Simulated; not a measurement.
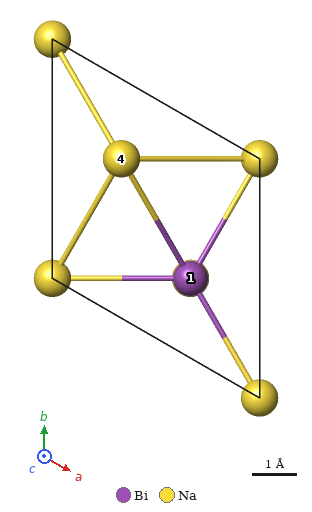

Starting structure of crystalline Na₃Bi (set up in P6_3/mmc). A ball-and-stick model of the cell of the calculation, seen along the c axis.

The run lets cell and atoms move.

Level of theory: Kohn-Sham DFT of a periodic cell, PBEsol with D4, built-in PAW.

Input file:
```yaml
crystal:
  lattice:
    - [5.448, 0.0, 0.0]
    - [-2.724, 4.7181063998, 0.0]
    - [0.0, 0.0, 9.655]
  atoms:
    - { symbol: Bi, position: [0.6666666667, 0.3333333333, 0.75] }
    - { symbol: Bi, position: [0.3333333333, 0.6666666667, 0.25] }
    - { symbol: Na, position: [0.6666666667, 0.3333333333, 0.417] }
    - { symbol: Na, position: [0.3333333333, 0.6666666667, 0.917] }
    - { symbol: Na, position: [0.6666666667, 0.3333333333, 0.083] }
    - { symbol: Na, position: [0.3333333333, 0.6666666667, 0.583] }
    - { symbol: Na, position: [0.0, 0.0, 0.75] }
    - { symbol: Na, position: [0.0, 0.0, 0.25] }
hamiltonian:
  xc: pbesol
  pseudopotentials: { kind: paw }
  dispersion: d4
kpoints:
  mp_grid: { grid: [5, 5, 3] }
scf:
  occupations: { method: fermi_dirac, width: 0.05 }
output:
  forces: true
  stress: true
  eigenvalues: true
relax:
  f_tol: 0.01
  max_steps: 40
  cell: { stress_tol: 0.05 }
```

Run as
```bash
dft run input.yaml --threads 4 --pin off --max-ram 11264MiB --backend cpu --events-out ev --progress --plain --runs-dir out
```

Predict the outcome.

Answer. The energy falls by 12.2 meV per cell of the calculation in 2 accepted moves (3 points after the start). The largest force component goes from 0.017 to 0.0023 eV/Å. Pressure: −0.52 GPa at the start and 0.01 GPa at the end. The SCF was repeated once at an unchanged geometry on a basis and grid sized afresh for the cell, which shifted the energy by 0.4 meV per cell of the calculation at most. The largest moves relative to the cell, 0.004 Å, are those of Na3, Na4, Na5 and Na6. Na3 goes along +c. Bi stays in place. The drawn cell changes as follows: a = b 5.448 → 5.389 Å (−1.1 %), c 9.655 → 9.581 Å (−0.8 %); the volume changes by −2.9 %. Some distances before and after: Na3–Na6 3.530 → 3.490 Å, Bi1–Na7 3.145 → 3.111 Å, Bi1–Na4 3.535 → 3.501 Å, Na3–Na8 3.535 → 3.501 Å. The space group stays P6_3/mmc (No. 194). Cost: 8.6 s on 4 threads of Arm Neoverse V1 (shared host), peak memory 0.66 GiB.

History of the run:

| step | E − E(0), meV/atom | largest force component, eV/Å | pressure, GPa | volume, Å³/atom | note |
| --- | --- | --- | --- | --- | --- |
| 0 | 0.00 | 0.0174 | -0.52 | 31.022 |  |
| 1 | -1.22 | 0.0043 | -0.25 | 30.545 |  |
| 2 | -1.57 | 0.0023 | 0.01 | 30.122 |  |
| 3 | -1.52 | 0.0023 | 0.01 | 30.122 | same geometry, new basis |

The end point in the same view:

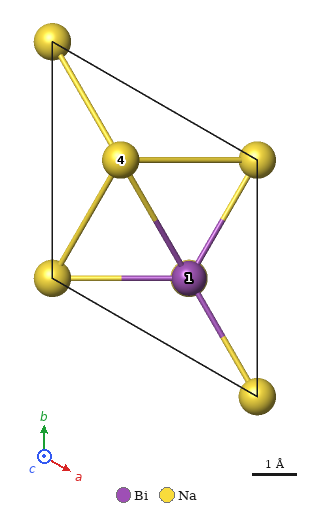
